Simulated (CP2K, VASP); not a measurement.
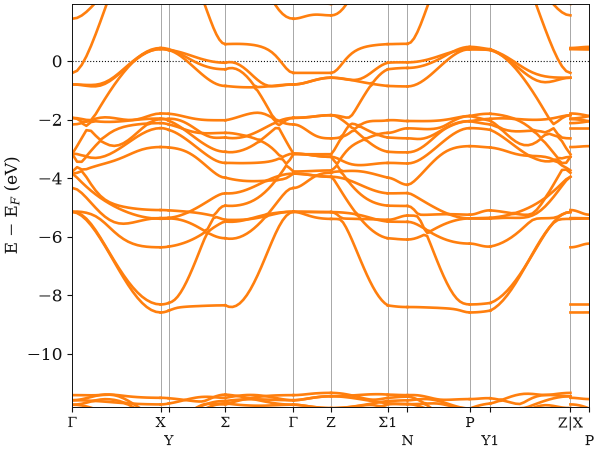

Band structure. Energies are counted from the Fermi level.

Question: Which of these calculations gave it?
A. Ba₂IrO₄, space group I4/mmm, 7 atoms in the primitive cell (a = 4.022 Å, c = 13.301 Å (tetragonal axes)); PBEsol
B. rocksalt KF, space group Fm-3m, 2 atoms in the primitive cell (cubic a = 5.310 Å); LDA
C. rocksalt KCl, space group Fm-3m, 2 atoms in the primitive cell (cubic a = 6.293 Å); PBEsol

Answer: A. A metal: 4 bands cross the Fermi level along this path. At Σ1 the nearest levels lie 0.06 eV below and 0.57 eV above the Fermi level. A body-centred tetragonal lattice: the path Γ–X–Y–Σ–Γ–Z–Σ1–N–P–Y1–Z|X–P runs through the special points of its Brillouin zone.

Computed with VASP 6.6.1: PBEsol, VASP PAW PBE potentials, release 64 (Ba_sv, Ir, O), no spin polarisation, no spin-orbit coupling, 10×10×10 k mesh, 520 eV cutoff, Gaussian smearing of 0.02 eV.

The PAW data sets were made with another functional. An odd number of electrons without spin polarisation forces a metal. Spin-orbit coupling is left out, which matters for Ir. The cell was derived from a database entry in an earlier step, so it needn't be the measured one. In reduced coordinates of the cell that was run, X is (−0.5, 0.5, 0), Y is (−0.5, 0.5, −0.046), Σ is (−0.273, 0.273, −0.273), Z is (0.5, 0.5, −0.5), Σ1 is (0.273, 0.727, −0.727), N is (0, 0.5, −0.5), P is (−0.25, 0.75, −0.25) and Y1 is (0.046, 0.954, −0.5).

Wall times: PBEsol band structure in CP2K (2 atoms), 36 s on one thread of Arm Neoverse V1. The times give a sense of scale, and aren't a controlled comparison. The hosts were shared with other jobs, which can slow a run.
